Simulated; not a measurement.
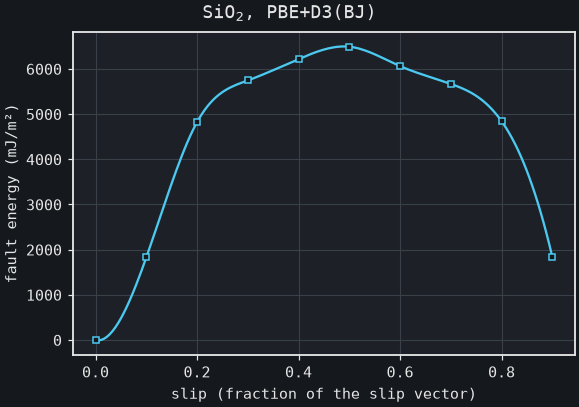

The figure shows the fault energy against slip for SiO₂, space group P3_221 (No. 154).

Structure:
```
CELL_PARAMETERS angstrom
-4.91528 0.00000 0.00000
-2.45764 -4.25676 0.00000
0.00000 0.00000 10.84417
ATOMIC_POSITIONS crystal
Si 0.53388 0.00000 0.97173
Si 0.53388 0.00000 0.47173
Si 0.46612 0.53388 0.80507
Si 0.46612 0.53388 0.30507
Si 0.00000 0.46612 0.13840
Si 0.00000 0.46612 0.63840
O 0.13616 0.58985 0.74851
O 0.13616 0.58985 0.24851
O 0.27398 0.13616 0.08185
O 0.27398 0.13616 0.58185
O 0.58985 0.27398 0.91518
O 0.58985 0.27398 0.41518
O 0.86384 0.72602 0.02829
O 0.86384 0.72602 0.52829
O 0.72602 0.41015 0.69495
O 0.72602 0.41015 0.19495
O 0.41015 0.86384 0.86162
O 0.41015 0.86384 0.36162
```

Computed with an electronic-structure code: rigid slide of a crystal across a plane by tilting cell vector c, one fault a cell, unrelaxed, by plane-wave density functional theory with PAW datasets, free energies less that of the undisturbed cell; scalar-relativistic. Level: PBE with D3(BJ), no spin polarisation.

- wave cutoff: 420 eV
- k mesh: 5×5×2
- occupations: Gaussian
- smearing width: 0.05 eV
- k shift: (0, 0, 0) (mesh steps)
- start: relaxed
- height of the cut: 0 (fraction of cell vector c)
- slip vector: (1, 0) (multiples of cell vectors a and b)

From this curve and the settings, what does the calculation give for the shear traction and gap on the k mesh at the same points?

The shear traction goes from 0 GPa at slip 0.0 to −66 GPa at 0.9, not monotonically, with a high of 65 GPa at 0.1. The gap on the k mesh stays open and runs from 5.847 eV at slip 0.0 to 5.112 eV at 0.9, with its least value, 1.006 eV, at 0.5.

```json
{"slip (fraction of the slip vector)": "0.0", "shear traction (GPa)": "0", "gap on the k mesh (eV)": "5.847"}
{"slip (fraction of the slip vector)": "0.1", "shear traction (GPa)": "65", "gap on the k mesh (eV)": "5.127"}
{"slip (fraction of the slip vector)": "0.2", "shear traction (GPa)": "41", "gap on the k mesh (eV)": "3.153"}
{"slip (fraction of the slip vector)": "0.3", "shear traction (GPa)": "7", "gap on the k mesh (eV)": "1.444"}
{"slip (fraction of the slip vector)": "0.4", "shear traction (GPa)": "11", "gap on the k mesh (eV)": "1.023"}
{"slip (fraction of the slip vector)": "0.5", "shear traction (GPa)": "-2", "gap on the k mesh (eV)": "1.006"}
{"slip (fraction of the slip vector)": "0.6", "shear traction (GPa)": "-12", "gap on the k mesh (eV)": "1.241"}
{"slip (fraction of the slip vector)": "0.7", "shear traction (GPa)": "-5", "gap on the k mesh (eV)": "1.749"}
{"slip (fraction of the slip vector)": "0.8", "shear traction (GPa)": "-40", "gap on the k mesh (eV)": "3.315"}
{"slip (fraction of the slip vector)": "0.9", "shear traction (GPa)": "-66", "gap on the k mesh (eV)": "5.112"}
```

Limits of the calculation: odd k mesh can miss points on the zone edge.

Timing: 10 of the runs behind this (PBE+D3(BJ) single point; inputs of 18 atoms) took 7.4 to 22 s of wall time each (median 15 s), on 2 threads of Intel Xeon at 2.7 GHz. Launch command: `dft run input.yaml --threads 2 --pin off --max-ram 5120MiB --backend cpu --events-out ev --progress --plain --runs-dir out`. The hosts were shared with other jobs. The program was a development build.
